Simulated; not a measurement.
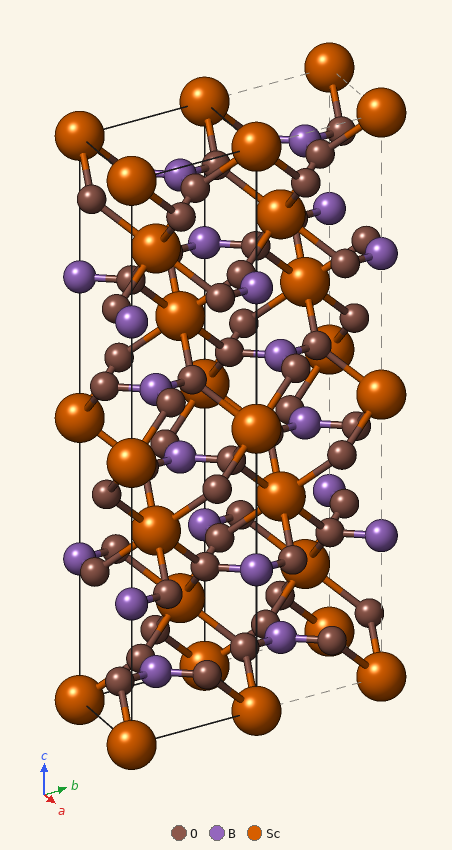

An orthographic ball-and-stick view of the structure, slightly off an axis. A block of 1×2×1 cells is shown, with one conventional unit cell in solid outline.

Unit-cell dimensions: a = 4.81 Å, b = 4.81 Å, c = 15.46 Å, α = 90.00°, β = 90.00°, γ = 120.00°.

The composition is ScBO$_{3}$.

Q: What kind of lattice is this?

A: Rhombohedral (trigonal R) lattice; the crystal system is trigonal.

Q: What is the coordination of Sc?

A: Six O in an octahedral arrangement at about 2.1 Å.

Q: How many neighbours does O have, and of what kind?

A: Each O has two Sc and one B in a distorted trigonal planar arrangement (about 2.1 Å to Sc, 1.4 Å to B).

Q: Does the bonding give isolated units, chains, sheets or a framework?

A: The bonds build a three-dimensional framework.

About the cell: it is a structure as deposited in the Crystallography Open Database, scaled to 103.9 % of the listed volume, and it is unrelaxed. It was the input of a calculation with the program.

At this level of theory the cell isn't at rest (compressed, at 5 GPa), so its distances can differ from those at equilibrium, the more so the softer the solid.

The run behind this (10 atoms in its input) took 1.9 min on one thread (processor not recorded). The program was a development build.
